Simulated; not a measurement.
A series of calculations on HfSeS

**1. Relaxation**

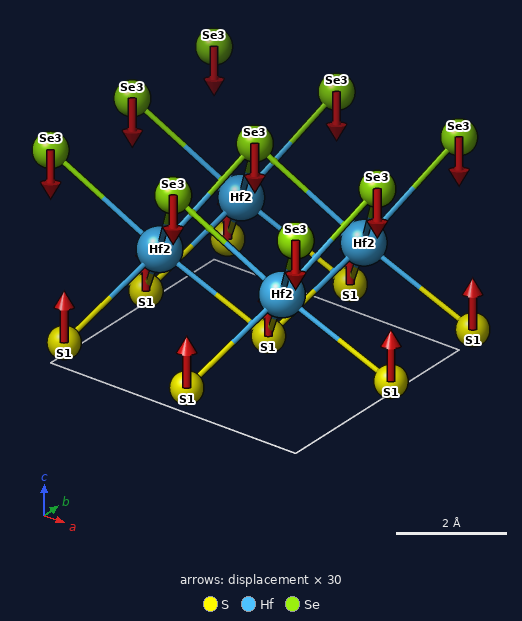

A relaxation of a slab of composition HfSeS. The starting structure is drawn; red arrows show the displacements, magnified 30 times.

A ball-and-stick model of the 2 × 2 repeat of the cell, outlined in the plane, without the vacuum, seen slightly off an axis.

Case: biaxial strain +0.020, atoms relaxed.

The calculation used DFT PBE+D3(BJ), scalar-relativistic, plane waves, PAW.

Input file:
```yaml
crystal:
  lattice:
    - [3.7488884825, 0.0, 0.0]
    - [-1.8744442412, 3.2466326618, 0.0]
    - [0.0, 0.0, 32.0795556435]
  atoms:
    - { symbol: S, position: [0.3333333333, 0.6666666667, 0.452709184] }
    - { symbol: Hf, position: [0.6666666667, 0.3333333333, 0.496381863] }
    - { symbol: Se, position: [0.0, 0.0, 0.5473445493] }
  periodic: [true, true, false]
basis:
  ecutwfc: 420
kpoints:
  mp_grid: { grid: [9, 9, 1] }
  band_path:
    path:
      - [0, 0, 0]
      - [0.5, 0, 0]
      - [0.3333333333333, 0.3333333333333, 0]
      - [0, 0, 0]
    npoints: 8
hamiltonian:
  xc: pbe
  dispersion: d3bj
scf:
  occupations: { method: gaussian, width: 0.02 }
output:
  forces: true
  stress: true
  eigenvalues: true
  write_density: true
  write_potential: true
  elf: true
  volumetric_format: npy
relax:
  adjacent_minimum: "off"
  f_tol: 0.01
  max_steps: 40
```

Launched with:
```bash
dft run input.yaml --threads 1 --pin off --max-ram 3072MiB --backend cpu --events-out ev --progress --plain --runs-dir out
```

**What did the optimiser do to the structure, and how much energy did it gain?**

The energy falls by 11.3 meV per cell of the calculation in 2 accepted moves (3 points after the start). Largest force component: 0.36 eV/Å at the start, 0.0059 eV/Å at the end. The line search rejected the trial step at point 1 of the run, counted from 0. The atom that moves furthest relative to the layer's centre is S1 (0.033 Å along the normal (+c)). By element the largest moves are S 0.033 Å, Se 0.032 Å, Hf 0.002 Å. The cell stays as it was. Among the contacts that change: S1–Hf2 2.578 → 2.559 Å, Hf2–Se3 2.712 → 2.694 Å.

**2. Relaxation**

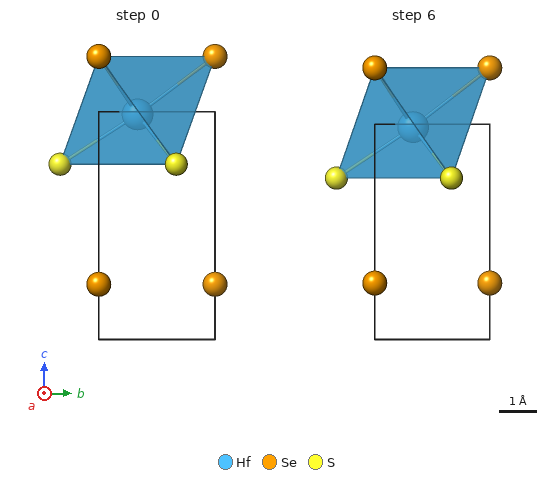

The structure of solid HfSeS (set up in P3m1) before (left) and after (right) a relaxation, at one scale.

Style: polyhedral. Shown: the cell of the calculation, along the a axis.

All numbers below come from DFT PBE+D3(BJ), scalar-relativistic, plane waves, PAW.

The input:
```yaml
crystal:
  lattice:
    - [3.7020407655, 0.0, 0.0]
    - [-1.8510203827, 3.2060613488, 0.0]
    - [0.0, 0.0, 6.2831612907]
  atoms:
    - { symbol: Hf, position: [0.66666667, 0.33333333, 0.98812109] }
    - { symbol: Se, position: [0.0, 0.0, 0.24248426] }
    - { symbol: S, position: [0.33333333, 0.66666667, 0.76939465] }
basis:
  ecutwfc: 420
kpoints:
  mp_grid: { grid: [9, 9, 6] }
hamiltonian:
  xc: pbe
  dispersion: d3bj
scf:
  occupations: { method: gaussian, width: 0.02 }
output:
  forces: true
  stress: true
  eigenvalues: true
  write_density: true
  write_potential: true
  elf: true
  volumetric_format: npy
relax:
  adjacent_minimum: "off"
  f_tol: 0.005
  max_steps: 80
  cell: { stress_tol: 0.05 }
```

Command:
```bash
dft run input.yaml --threads 1 --pin off --max-ram 3072MiB --backend cpu --events-out ev --progress --plain --runs-dir out
```

> Summarise the run.

The largest move relative to the cell is that of Se2, 0.12 Å along +c. Largest moves by element: Se 0.12 Å, S 0.11 Å, Hf 0.01 Å. The volume changes by −7.6 %, with a = b 3.702 → 3.662 Å (−1.1 %), c 6.283 → 5.934 Å (−5.6 %). The space group stays P3m1 (No. 156). After 4 accepted moves (6 points after the start) the energy has fallen by 13.5 meV per atom. The largest force component goes from 0.33 to 0.0043 eV/Å. The pressure goes from −0.47 to 0.01 GPa. The line search rejected the trial step at point 1 of the run, counted from 0. At 1 point the geometry stayed and the basis and grid were re-selected for the new cell (energy shift of 0.2 meV per atom at most each time).

**3. A change**

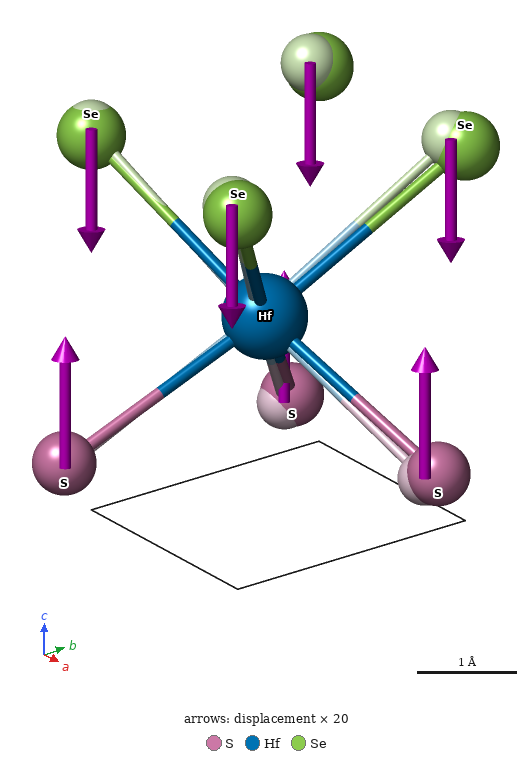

A slab of composition HfSeS (cut from the P3m1 phase), drawn pale, and a changed version of it, drawn solid. The purple arrows show how the atoms are displaced (without the part that the change of the cell carries along), magnified 20 times. The picture is a ball-and-stick view of the cell of the calculation, outlined in the plane, without the vacuum, seen slightly off an axis.

Theory: DFT PBE+D3(BJ), scalar-relativistic, plane waves, PAW. Set-up: plane-wave cutoff 420 eV; k-point mesh 9 × 9 × 1; occupations gaussian; smearing width 0.02 eV; no spin polarisation.

**What was done to the structure, and with what result?**

The sheet is strained in its plane (biaxially) by +4.0 %. The atoms are relaxed. Energy change: +32.8 meV per atom. In the plane the drawn cell goes a 3.675 → 3.822 Å (+4.0 %), b 3.675 → 3.822 Å (+4.0 %). The atom that moves furthest relative to the cell and the layer's centre is the S atom (0.069 Å along the normal (+c)). Largest moves by element: S 0.069 Å, Se 0.065 Å, Hf 0.004 Å. Near-neighbour distances before and after: Hf–S 2.543 → 2.576 Å, Hf–Se 2.679 → 2.711 Å. The space group stays P3m1 (No. 156).

**4. Series**

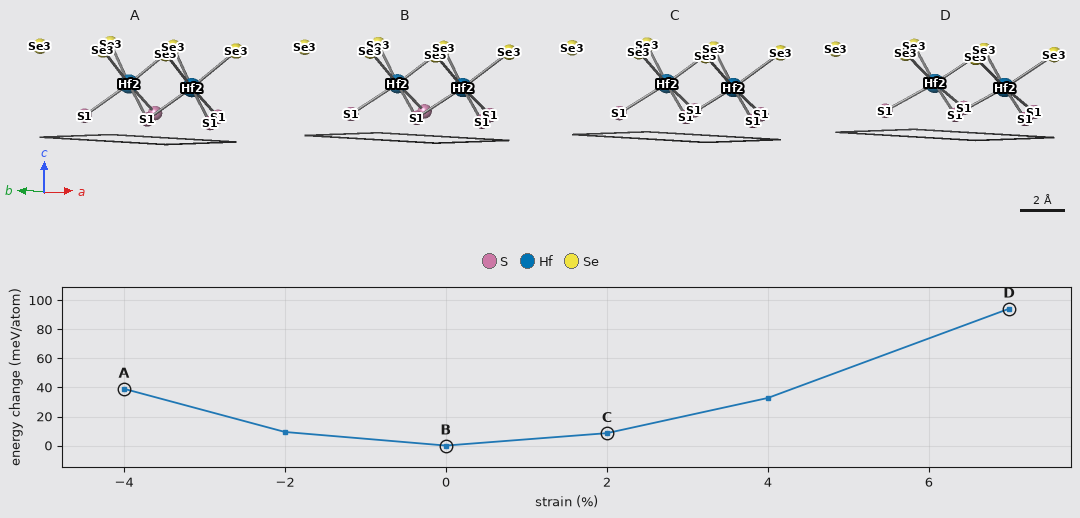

Members of a series of calculations on a slab of composition HfSeS (cut from the P3m1 phase), marked on the first curve. Style: ball-and-stick. Shown: the 1 × 2 repeat of the cell, outlined in the plane, without the vacuum, from a free direction.

Theory: DFT PBE+D3(BJ), scalar-relativistic, plane waves, PAW. (plane-wave cutoff 420 eV; k-point mesh 9 × 9 × 1; occupations gaussian; smearing width 0.02 eV; no spin polarisation)

### Describe the series.

A sheet under strain in its plane, biaxially. A (strain −4.0 %): energy change 39.1 meV/atom. B (strain 0.0 %): energy change 0.0 meV/atom. C (strain 2.0 %): energy change 8.5 meV/atom. D (strain 7.0 %): energy change 94.3 meV/atom. The rest compares A with D. In the plane the drawn cell goes a 3.528 → 3.933 Å (+11.5 %), b 7.057 → 7.865 Å (+11.5 %). Some distances before and after: Hf–S 2.511 → 2.602 Å, Hf–Se 2.649 → 2.735 Å.

Time and hardware: 5 of the runs behind this (PBE+D3(BJ) relaxation; inputs of 3 atoms) took 39 to 53 s of wall time each (median 42 s), on one thread (processor not recorded). The program was a development build.
